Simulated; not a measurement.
Start from this file.

```cif
data_structure
_symmetry_space_group_name_H-M 'P 1'
_symmetry_Int_Tables_number 1
_cell_length_a 6.6847
_cell_length_b 6.6847
_cell_length_c 13.3953
_cell_angle_alpha 90.000
_cell_angle_beta 90.000
_cell_angle_gamma 90.000
_cell_volume 598.57
loop_
_atom_site_label
_atom_site_type_symbol
_atom_site_fract_x
_atom_site_fract_y
_atom_site_fract_z
_atom_site_occupancy
Cl1 Cl 0.21768 0.33564 0.07626 1
Cl2 Cl 0.16436 0.71768 0.42374 1
Cl3 Cl 0.66436 0.71768 0.32626 1
Cl4 Cl 0.33564 0.28232 0.32626 1
Cl5 Cl 0.83564 0.28232 0.42374 1
Cl6 Cl 0.78232 0.16436 0.17374 1
Cl7 Cl 0.21768 0.83564 0.17374 1
Cl8 Cl 0.78232 0.66436 0.07626 1
Th1 Th 0.00000 0.50000 0.25000 1
Th2 Th 0.00000 0.00000 0.00000 1
Cl9 Cl 0.71768 0.83564 0.57626 1
Cl10 Cl 0.66436 0.21768 0.92374 1
Cl11 Cl 0.16436 0.21768 0.82626 1
Cl12 Cl 0.83564 0.78232 0.82626 1
Cl13 Cl 0.33564 0.78232 0.92374 1
Cl14 Cl 0.28232 0.66436 0.67374 1
Cl15 Cl 0.71768 0.33564 0.67374 1
Cl16 Cl 0.28232 0.16436 0.57626 1
Th3 Th 0.50000 0.00000 0.75000 1
Th4 Th 0.50000 0.50000 0.50000 1
```

**Summarise the structure in words.**

The material is ThCl₄. Space group I4_1/a (No. 88), lattice body-centred tetragonal. Atoms per cell: 20 (4 Th, 16 Cl). Around each Cl lie two Th in a bent arrangement at 2.86 to 2.96 Å. Th bonds to eight Cl at 2.86 to 2.96 Å. The bonds build a three-dimensional framework.

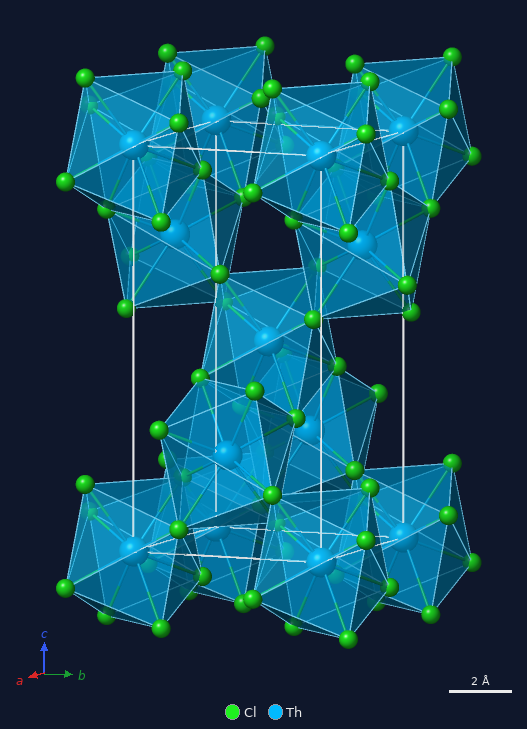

This polyhedral model is shown slightly off an axis. Thin lines show the conventional unit cell, with boundary atoms drawn in all their periodic places. Some neighbours outside the box are added. Colours: thorium blue, chlorine green.

The structure was taken from a structure listed in the Materials Project. Earlier steps of the study may have refined or changed the cell and positions. The program was used for an electronic-structure calculation on it.

At this level of theory the cell isn't at rest (stretched, at -6 GPa and force components up to 0.7 eV/Å), so its distances can differ from those at equilibrium, the more so the softer the solid.

The PBEsol single point behind this (10 atoms in its input) took 2.2 s on 8 threads of Arm Neoverse V1. The command was `dft run input.yaml --threads 8 --pin off --max-ram 12288MiB --backend cpu --events-out ev --progress --plain --runs-dir out`. The host was shared, so the time is rough. The program was a development build.
